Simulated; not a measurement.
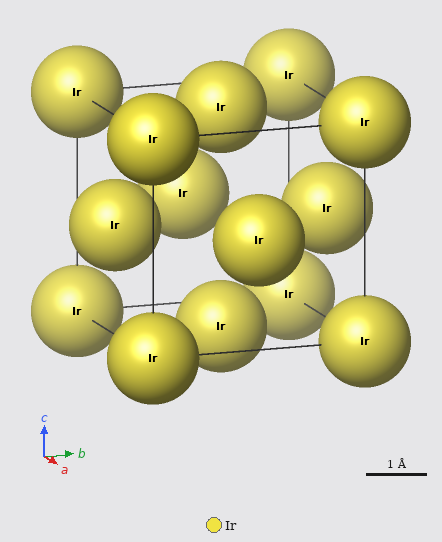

*The starting structure (spheres-only view of the cell 4 times as large as that of the calculation, set on its symmetry axes, seen slightly off an axis).*

Ir: geometry relaxation

- system: Ir (1 atom in the cell)
- method: DFT PBEsol, scalar-relativistic, plane waves, PAW, no spin polarisation

The structure was made by swapping elements on the sites of another compound; it need not be a known phase. It belongs to a series of runs on one base structure; here: Rh -> Ir on all its sites, cell and atoms relaxed.

### Log
```
Engine: dft, x86_64-unknown-linux-gnu
Pseudopotentials: kind: paw
Pseudopotential: Ir, paw, valence charge 17, recommended cutoff 420 eV (normal), Ir.paw
Functional definition: PBEsol
  exchange = pbesol_x
  correlation = pbesol_c
Crystal: 1 atoms, lattice volume = 13.309 Å³
Basis set: ecut = 420 eV, 259 PW (Γ), exchange–correlation on 36×36×36 points (8 copies of the dense FFT grid, shifted against one another)
Bands: 13, of which v1, the nominal top of the filled ones, is band 9 counted from 1 (8 counted from 0)
Symmetry: 48 space group operations
Space group: Fm-3m (ITA 225), of the structure as read, at distance tolerance 2.4e-5 Å
k-points: 47 of 1000
Non-local potential: Ir, projectors of the file, l = 0: 3, l = 1: 2, l = 2: 2, l = 3: 1
PAW form: soft (Blöchl's): semilocal exchange-correlation on the pseudo side does not see the compensation charge
PAW frozen core: Ir, regenerated for the run's functional, and the local potential with it (the file was generated under x = pbe(κ = 0.804, μ = 0.2195149727645171), c = pbe(β = 0.06672455060314922))
PAW one-centre angular grid: Ir, 590 points (default); XC on 64 Gauss nodes
Initial density: superposition of atomic densities (neutral atoms: chi_scale 0, normalization atom), corrected by the library's trained network
Initial wavefunctions: pseudopotential atomic-orbital guess
Functional: x = pbesol(κ = 0.804, μ = 0.12345679012345678), c = pbesol(β = 0.046)
SCF iter   1: F=—  HF=-11798.988438 eV  |F-HF|=—  |Δ(HF+E_count)|=         —  Δρ=5.34e-3  dr2=1.21e-3  ethr=1.77e-3  ⟨swp⟩=5.0  Hψ=3048  notcnv=0
preconditioner: auto → none  [metal: Δε(μ)=0.038 eV  Ē_g=14.993 eV  σ=0.100 eV  W_gap=0.21  n_scr=0 (ndim 8)  ℏωp=30.5 eV  f_vac=0.000  D(μ)=1.07/eV (n_scr^D=14)]
SCF iter   2: F=—  HF=-11798.988139 eV  |F-HF|=—  |Δ(HF+E_count)|=   2.99e-4  Δρ=2.30e-3  dr2=9.45e-5  ethr=7.13e-6  ⟨swp⟩=2.4  Hψ=1279  notcnv=0
SCF iter   3: F=—  HF=-11798.988244 eV  |F-HF|=—  |Δ(HF+E_count)|=   1.05e-4  Δρ=8.99e-4  dr2=1.44e-5  ethr=5.56e-7  ⟨swp⟩=1.0  Hψ=590  notcnv=0
iter 4 did not close the SCF: its close was put off for the readings that it lacked (scf_convergence_deferred on its scf_iter line)
SCF iter   4: F=-11798.988263 eV  HF=-11798.988263 eV  |F-HF|=9.55e-10  |Δ(HF+E_count)|=   1.89e-5  Δρ=1.98e-5  dr2=1.53e-8  ethr=8.50e-8  ⟨swp⟩=1.7  Hψ=734  notcnv=0
iter 5 did not close the SCF: its close was put off for the readings that it lacked (scf_convergence_deferred on its scf_iter line)
SCF iter   5: F=-11798.988263 eV  HF=-11798.988263 eV  |F-HF|=1.07e-10  |Δ(HF+E_count)|=   3.38e-9  Δρ=1.70e-6  dr2=1.77e-10  ethr=8.99e-11  ⟨swp⟩=2.3  Hψ=956  notcnv=0
SCF iter   6: F=-11798.988263 eV  HF=-11798.988263 eV  |F-HF|=0.00e0  |Δ(HF+E_count)|=  3.64e-11  Δρ=2.04e-7  dr2=1.97e-12  ethr=1.04e-12  ⟨swp⟩=2.2  Hψ=1904  notcnv=0
SCF 1 converged in 6 iterations: F = -11798.988263 eV  dr2 = 1.97e-12
  greatest PAW one-centre occupation: 1.000 electrons in one spin orbital (limit 2), on the Ir atom at site 0 (counted from 0), in its partial waves of l = 0
relax step   1: F+E_penalty+E_count = -11798.98826275 eV  Δ(F+E_penalty+E_count) = +0.000e0 eV  max|allowed force component| = 0.000e0 eV/Å  Δτ_max = 0.0000 Å  P = +24.068 GPa  Ω = 13.309 Å³  (6 SCF iters, dr2 threshold 1.00e-7 eV, accepted)
Crystal: 1 atoms, lattice volume = 15.216 Å³
Basis set: ecut = 420 eV, 307 PW (Γ), exchange–correlation on 36×36×36 points (8 copies of the dense FFT grid, shifted against one another)
Initial density: handed on by an earlier stage of this run
Initial wavefunctions: those handed on with the density
iter 1 solved again at ethr=1.89e-5 eV; its pass at ethr=3.10e-3 eV (dr2=3.22e-3 eV) is discarded
SCF iter   1: F=—  HF=-11798.940903 eV  |F-HF|=—  |Δ(HF+E_count)|=         —  Δρ=6.24e-3  dr2=3.27e-3  ethr=1.89e-5  ⟨swp⟩=1.2  Hψ=4218  notcnv=0
preconditioner: auto → none  [metal: Δε(μ)=0.029 eV  Ē_g=13.393 eV  σ=0.100 eV  W_gap=0.16  n_scr=8 (ndim 8)  ℏωp=28.6 eV  f_vac=0.000  D(μ)=1.26/eV (n_scr^D=14)]
SCF iter   2: F=—  HF=-11798.940753 eV  |F-HF|=—  |Δ(HF+E_count)|=   1.50e-4  Δρ=2.72e-3  dr2=3.02e-4  ethr=1.89e-5  ⟨swp⟩=2.1  Hψ=802  notcnv=0
SCF iter   3: F=—  HF=-11798.940909 eV  |F-HF|=—  |Δ(HF+E_count)|=   1.56e-4  Δρ=1.07e-3  dr2=4.87e-5  ethr=1.78e-6  ⟨swp⟩=1.8  Hψ=898  notcnv=0
SCF iter   4: F=—  HF=-11798.940956 eV  |F-HF|=—  |Δ(HF+E_count)|=   4.65e-5  Δρ=4.91e-5  dr2=1.51e-7  ethr=2.86e-7  ⟨swp⟩=1.2  Hψ=632  notcnv=0
SCF iter   5: F=-11798.940956 eV  HF=-11798.940956 eV  |F-HF|=1.45e-9  |Δ(HF+E_count)|=   6.25e-8  Δρ=5.41e-6  dr2=2.31e-9  ethr=5.88e-10  ⟨swp⟩=5.0  Hψ=2577  notcnv=0
SCF 2 converged in 5 iterations: F = -11798.940956 eV  dr2 = 2.31e-9
relax step   2: F+E_penalty+E_count = -11798.94095570 eV  Δ(F+E_penalty+E_count) = +4.731e-2 eV  max|allowed force component| = 0.000e0 eV/Å  Δτ_max = 0.0000 Å  P = -25.262 GPa  Ω = 15.216 Å³  energy of the carried Pulay correction = -9.184e-4 eV  (5 SCF iters, dr2 threshold 1.00e-7 eV, rejected (line search))
Crystal: 1 atoms, lattice volume = 14.176 Å³
Basis set: ecut = 420 eV, 283 PW (Γ), exchange–correlation on 36×36×36 points (8 copies of the dense FFT grid, shifted against one another)
iter 1 solved again at ethr=6.16e-6 eV; its pass at ethr=3.10e-3 eV (dr2=1.05e-3 eV) is discarded
SCF iter   1: F=—  HF=-11799.039557 eV  |F-HF|=—  |Δ(HF+E_count)|=         —  Δρ=3.54e-3  dr2=1.03e-3  ethr=6.16e-6  ⟨swp⟩=1.1  Hψ=4381  notcnv=0
preconditioner: auto → none  [metal: Δε(μ)=0.037 eV  Ē_g=14.210 eV  σ=0.100 eV  W_gap=0.21  n_scr=0 (ndim 8)  ℏωp=29.6 eV  f_vac=0.000  D(μ)=1.15/eV (n_scr^D=14)]
SCF iter   2: F=—  HF=-11799.039394 eV  |F-HF|=—  |Δ(HF+E_count)|=   1.63e-4  Δρ=1.43e-3  dr2=7.32e-5  ethr=6.07e-6  ⟨swp⟩=2.1  Hψ=817  notcnv=0
SCF iter   3: F=—  HF=-11799.039426 eV  |F-HF|=—  |Δ(HF+E_count)|=   3.18e-5  Δρ=5.88e-4  dr2=1.24e-5  ethr=4.30e-7  ⟨swp⟩=1.2  Hψ=683  notcnv=0
SCF iter   4: F=—  HF=-11799.039440 eV  |F-HF|=—  |Δ(HF+E_count)|=   1.50e-5  Δρ=2.46e-5  dr2=3.79e-8  ethr=7.30e-8  ⟨swp⟩=1.1  Hψ=619  notcnv=0
SCF iter   5: F=—  HF=-11799.039436 eV  |F-HF|=—  |Δ(HF+E_count)|=   4.68e-6  Δρ=3.24e-6  dr2=9.22e-10  ethr=5.88e-12  ⟨swp⟩=3.0  Hψ=2519  notcnv=0
SCF iter   6: F=-11799.039436 eV  HF=-11799.039436 eV  |F-HF|=1.82e-12  |Δ(HF+E_count)|=  3.22e-10  Δρ=3.33e-7  dr2=3.17e-12  ethr=5.43e-12  ⟨swp⟩=2.1  Hψ=2135  notcnv=0
SCF 3 converged in 6 iterations: F = -11799.039436 eV  dr2 = 3.17e-12
relax step   3: F+E_penalty+E_count = -11799.03943579 eV  Δ(F+E_penalty+E_count) = -5.117e-2 eV  max|allowed force component| = 0.000e0 eV/Å  Δτ_max = 0.0000 Å  P = -3.311 GPa  Ω = 14.176 Å³  energy of the carried Pulay correction = -4.332e-4 eV  (6 SCF iters, accepted)
Crystal: 1 atoms, lattice volume = 14.065 Å³
iter 1 solved again at ethr=4.84e-8 eV; its pass at ethr=3.10e-3 eV (dr2=8.22e-6 eV) is discarded
SCF iter   1: F=—  HF=-11799.040761 eV  |F-HF|=—  |Δ(HF+E_count)|=         —  Δρ=3.61e-4  dr2=9.22e-6  ethr=4.84e-8  ⟨swp⟩=2.2  Hψ=3990  notcnv=0
preconditioner: auto → none  [metal: Δε(μ)=0.038 eV  Ē_g=14.309 eV  σ=0.100 eV  W_gap=0.21  n_scr=0 (ndim 8)  ℏωp=29.7 eV  f_vac=0.000  D(μ)=1.14/eV (n_scr^D=14)]
SCF iter   2: F=—  HF=-11799.040762 eV  |F-HF|=—  |Δ(HF+E_count)|=   2.44e-7  Δρ=1.59e-4  dr2=8.85e-7  ethr=4.84e-8  ⟨swp⟩=2.1  Hψ=821  notcnv=0
SCF iter   3: F=—  HF=-11799.040762 eV  |F-HF|=—  |Δ(HF+E_count)|=   5.90e-7  Δρ=5.59e-5  dr2=1.19e-7  ethr=5.88e-10  ⟨swp⟩=5.0  Hψ=2616  notcnv=0
SCF iter   4: F=-11799.040762 eV  HF=-11799.040762 eV  |F-HF|=1.02e-10  |Δ(HF+E_count)|=   1.10e-7  Δρ=2.78e-6  dr2=4.21e-10  ethr=5.88e-10  ⟨swp⟩=4.0  Hψ=1752  notcnv=0
SCF 4 converged in 4 iterations: F = -11799.040762 eV  dr2 = 4.21e-10
relax step   4: F+E_penalty+E_count = -11799.04076225 eV  Δ(F+E_penalty+E_count) = -1.326e-3 eV  max|allowed force component| = 0.000e0 eV/Å  Δτ_max = 0.0000 Å  P = -0.348 GPa  Ω = 14.065 Å³  energy of the carried Pulay correction = -3.793e-4 eV  (4 SCF iters, dr2 threshold 1.00e-7 eV, accepted)
Basis set: ecut = 420 eV, 283 PW (Γ), exchange–correlation on 40×40×40 points (8 copies of the dense FFT grid, shifted against one another)
Initial wavefunctions: pseudopotential atomic-orbital guess (no wavefunctions were taken with the density)
iter 1 solved again at ethr=4.24e-8 eV; its pass at ethr=3.10e-3 eV (dr2=7.21e-6 eV) is discarded
SCF iter   1: F=—  HF=-11799.041027 eV  |F-HF|=—  |Δ(HF+E_count)|=         —  Δρ=2.82e-4  dr2=6.22e-7  ethr=4.24e-8  ⟨swp⟩=3.0  Hψ=4681  notcnv=0
SCF iter   2: F=—  HF=-11799.041028 eV  |F-HF|=—  |Δ(HF+E_count)|=   8.91e-7  Δρ=1.39e-4  dr2=1.29e-7  ethr=3.66e-9  ⟨swp⟩=1.8  Hψ=814  notcnv=0
SCF iter   3: F=—  HF=-11799.041028 eV  |F-HF|=—  |Δ(HF+E_count)|=   6.67e-7  Δρ=1.45e-5  dr2=8.58e-9  ethr=7.62e-10  ⟨swp⟩=2.0  Hψ=792  notcnv=0
SCF iter   4: F=-11799.041028 eV  HF=-11799.041028 eV  |F-HF|=5.22e-10  |Δ(HF+E_count)|=   3.19e-9  Δρ=3.85e-6  dr2=1.69e-10  ethr=5.88e-12  ⟨swp⟩=2.8  Hψ=2255  notcnv=0
SCF 5 converged in 4 iterations: F = -11799.041028 eV  dr2 = 1.69e-10
relax step   5: F+E_penalty+E_count = -11799.04102848 eV  Δ(F+E_penalty+E_count) = -2.662e-4 eV  max|allowed force component| = 0.000e0 eV/Å  Δτ_max = 0.0000 Å  P = -0.389 GPa  Ω = 14.065 Å³  stress off target by 3.89e-1 GPa  SCF on the basis re-selected at this cell (its energy is not comparable with the rows above)  (4 SCF iters)
```

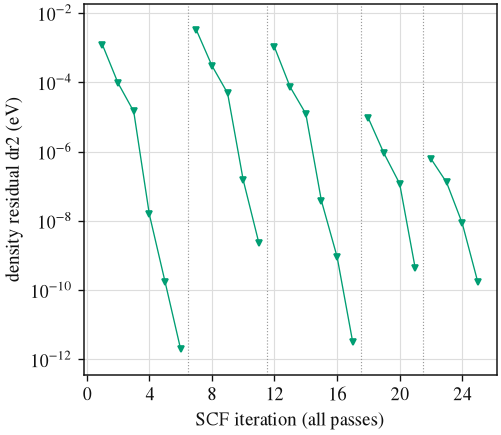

*Convergence of the self-consistent field: density residual dr2 against the SCF iteration. The dotted lines part the SCF passes of the relaxation: geometry steps, rejected trials and re-solves on a re-selected basis.*

The 5 passes take 4 to 6 iterations each, 25 in all.

```
basis re-selected at this cell: Δ(F+E_penalty+E_count) = -2.662e-4 eV, ΔP = -0.041 GPa vs the last step (what re-selecting the basis moved, of the pressure what is left beyond the Pulay correction that the steps carried, after the strain that the cell walked since its last selection, with what the two solves' SCF thresholds leave and, on support functions, any second-order correction that the steps lacked; it is no measure of the basis error at this ecutwfc). The dense FFT grid was sized anew with the basis: this SCF ran on 20×20×20 points, the steps before it on 18×18×18, so part of this shift can come from that change (see relax.cell in the input reference). This SCF's stress stands 3.89e-1 GPa from its target on what of the cell is left free (relax.cell.stress_tol is 5.00e-1 GPa) and its largest allowed force component is 0.00e0 eV/Å (relax.f_tol is 5.00e-2 eV/Å): within both
SCF converged after 4 iterations
Free energy (F): -11799.041028 eV
Harris-Foulkes:  -11799.041028 eV  (|F-HF|=5.22e-10)
Internal energy: -11799.035326 eV  (E = F + TS)
E sigma→0 (E₀):  -11799.038177 eV
Entropy (-TS):   -0.005703 eV (-5.703 meV/atom)
Fermi energy:    25.920474 eV
--- Per-component energies (eV) ---
  E_band       = -82.719887
  E_kinetic    = 623.445275
  E_local      = -1059.413636  (includes V_loc(G=0)·N_el)
  E_nonlocal   = 75.797909
  E_hartree    = 405.929486
  E_xc         = -266.664177
  E_vxc        = -299.914075  (∫ρ·V_xc dr)
  E_paw        = -9088.717790  (= ΣΔE_a)
  E_vpaw       = -234.494227  (= ΣTr[D̂ρ^β])
  E_aug_tail   = 0.000051  (compensation charges beyond the density's cutoff)
  E_ewald      = -2489.677728
  E_core_change = 0.265285  (= ΣΔE_core)
  E_smearing   = -0.005703  (= −TS)
  E_closure    = 0.000000  (closes the sum)
  Σ components = -11799.041028   (vs F -11799.041028, Δ=0.00e0)
--- Forces (eV/Å), atoms counted from 1 ---
  atom   1  Ir     0.00000000     0.00000000     0.00000000
  max |Σ_I F_I| component: 2.88e-32 eV/Å
--- Stress (GPa, compression-positive) ---
       -0.389414      -0.000000      -0.000000
       -0.000000      -0.389414       0.000000
       -0.000000      -0.000000      -0.389414
  P = ⅓ Tr σ = -0.3894 GPa (-3.894 kbar)
--- Band table (eV; the first three rows and the last of 47) ---
  k-point 0: bands = ["-67.0712", "-23.5139", "-23.5139", "-23.5139", "14.5986", "21.9011", "21.9011", "21.9011", "24.6499", "24.6499", "39.3871", "44.9288", "44.9288"]
  k-point 1: bands = ["-67.0648", "-23.5942", "-23.5249", "-23.5249", "15.0416", "21.6750", "22.0834", "22.0834", "24.5381", "24.5381", "40.1386", "43.2291", "45.6715"]
  k-point 2: bands = ["-67.0478", "-23.8012", "-23.5536", "-23.5536", "16.1903", "21.3254", "22.3636", "22.3636", "24.5479", "24.5479", "40.5019", "41.8738", "47.7099"]
  k-point 46: bands = ["-66.9808", "-24.1201", "-23.9769", "-23.8211", "19.2709", "20.0203", "21.9384", "24.3446", "27.3558", "33.6045", "34.0852", "35.8949", "39.1521"]
--- Relaxed structure (4 steps of the walk, 3 accepted, 1 SCFs on fresh bases) ---
  F+E_penalty+E_count = -11799.04102848 eV   max|allowed force component| = 0.000e0 eV/Å   (the final SCF, on the basis selected at the relaxed cell)
  cell:  # Å, volume = 14.0653 Å³
    - [-3.566760423026913e-34, 1.9158998010729196, 1.9158998010729196]
    - [1.9158998010729196, -2.038148813158236e-34, 1.9158998010729196]
    - [1.9158998010729196, 1.9158998010729196, 1.528611609868677e-34]
  atoms:
    - { symbol: Ir, position: [0.0, 0.0, 0.0] }
```

### Trajectory as extended XYZ (Å, eV, eV/Å), 5 frames, from step=1 to step=5
```
1
Lattice="0.0000 1.8809 1.8809 1.8809 0.0000 1.8809 1.8809 1.8809 0.0000" Properties=species:S:1:pos:R:3:forces:R:3 step=1 energy=-11798.98826 pressure_GPa=24.07
Ir    0.0000    0.0000    0.0000    0.0000   0.0000   0.0000
1
Lattice="0.0000 1.9668 1.9668 1.9668 0.0000 1.9668 1.9668 1.9668 0.0000" Properties=species:S:1:pos:R:3:forces:R:3 step=2 energy=-11798.94096 pressure_GPa=-25.26 accepted=F
Ir    0.0000    0.0000    0.0000    0.0000   0.0000   0.0000
1
Lattice="0.0000 1.9209 1.9209 1.9209 0.0000 1.9209 1.9209 1.9209 0.0000" Properties=species:S:1:pos:R:3:forces:R:3 step=3 energy=-11799.03944 pressure_GPa=-3.31
Ir    0.0000    0.0000    0.0000    0.0000   0.0000   0.0000
1
Lattice="0.0000 1.9159 1.9159 1.9159 0.0000 1.9159 1.9159 1.9159 0.0000" Properties=species:S:1:pos:R:3:forces:R:3 step=4 energy=-11799.04076 pressure_GPa=-0.35
Ir    0.0000    0.0000    0.0000    0.0000   0.0000   0.0000
1
Lattice="0.0000 1.9159 1.9159 1.9159 0.0000 1.9159 1.9159 1.9159 0.0000" Properties=species:S:1:pos:R:3:forces:R:3 step=5 energy=-11799.04103 pressure_GPa=-0.39
Ir    0.0000    0.0000    0.0000    0.0000   0.0000   0.0000
```

This output came from the following input.

### The input
```yaml
crystal:
  lattice:
    - [0.0, 1.8809419538, 1.8809419538]
    - [1.8809419538, 0.0, 1.8809419538]
    - [1.8809419538, 1.8809419538, 0.0]
  atoms:
    - { symbol: Ir, position: [0.0, 0.0, 0.0] }
basis:
  ecutwfc: 420
kpoints:
  mp_grid: { grid: [10, 10, 10] }
hamiltonian:
  xc: pbesol
scf:
  occupations: { method: gaussian, width: 0.1 }
output:
  forces: true
  stress: true
  eigenvalues: true
relax:
  adjacent_minimum: "off"
  f_tol: 0.05
  max_steps: 60
  cell: { stress_tol: 0.5 }
```

Launch command:
```bash
dft run input.yaml --threads 1 --pin off --max-ram 2560MiB --backend cpu --events-out ev --progress --plain --runs-dir out
```

### Key numbers

```csv
quantity,value
outcome,converged
space group (tolerance 0.01 Å),Fm-3m (225)
electrons treated,17
free energy,−11799.0410 eV
Fermi energy,25.920 eV
gap on the k-point mesh,none (metallic)
pressure,−0.39 GPa
final volume,14.07 Å³
largest force (length of the vector) at the end,under 0.001 eV/Å
final cell,"a = 2.709 Å, b = 2.709 Å, c = 2.709 Å, α = 60.00°, β = 60.00°, γ = 60.00°"
hardware,"1 thread of Intel Xeon (Granite Rapids), 192 GiB of memory available, shared host"
wall time,1.9 s
peak memory,0.3 GiB
```

Spin–orbit coupling is left out, which matters for Ir.
